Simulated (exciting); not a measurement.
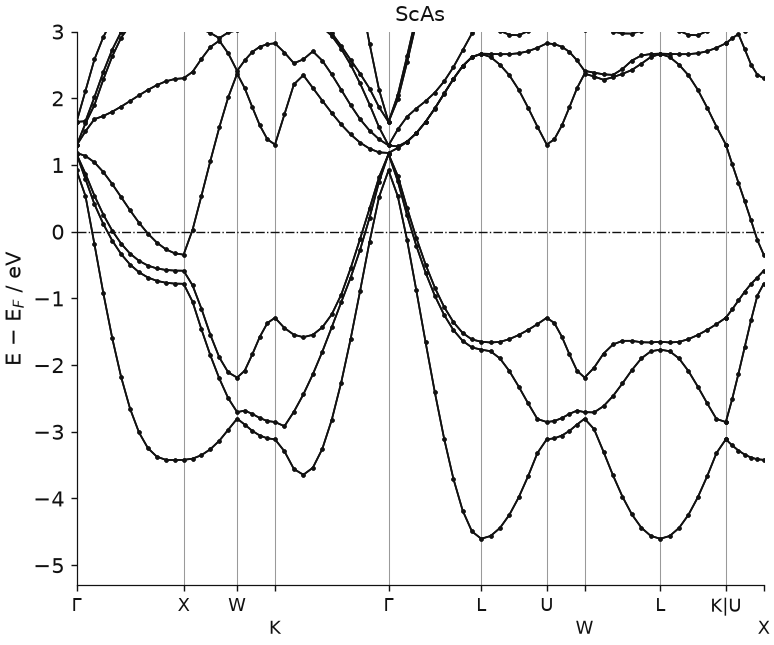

Band structure. Energies are counted from the Fermi level.

> Which Bravais lattice do the labels of the path belong to?

A face-centred cubic lattice: the path Γ–X–W–K–Γ–L–U–W–L–K|U–X runs through the special points of its Brillouin zone.

Calculation on rocksalt ScAs, space group Fm-3m (No. 225), 2 atoms in the primitive cell; cubic a = 5.464 Å.

exciting; LDA, all-electron LAPW+lo, shipped species files, valence relativity iora*, spin-orbit coupling, no magnetisation, 6×6×6 k mesh, Fermi-Dirac smearing of 0.05 eV.

> Metal, semiconductor or insulator?

A metal: 8 spinor bands cross the Fermi level along this path (the two partners of a degenerate pair count as two).

> Which levels at W lie nearest to the Fermi level?

At W the nearest levels lie 2.19 eV below and 2.37 eV above the Fermi level.

> On which lines of the path do bands cross the Fermi level?

Bands cross the Fermi level on Γ–X, X–W, K–Γ, Γ–L and U–X, and not on W–K, L–U, U–W, W–L and L–K.

The k mesh is thin for a metal, so its Fermi level is uncertain. Bands are joined in order of energy, so crossings between the computed points show as kinks or gaps.

Time and hardware: the LDA band structure with spin-orbit coupling behind this (2 atoms in its input) took 3.5 min of wall time on one thread of Arm Neoverse V1. Command: `OMP_NUM_THREADS=1 exciting_smp`. The host was shared, so the time is rough.
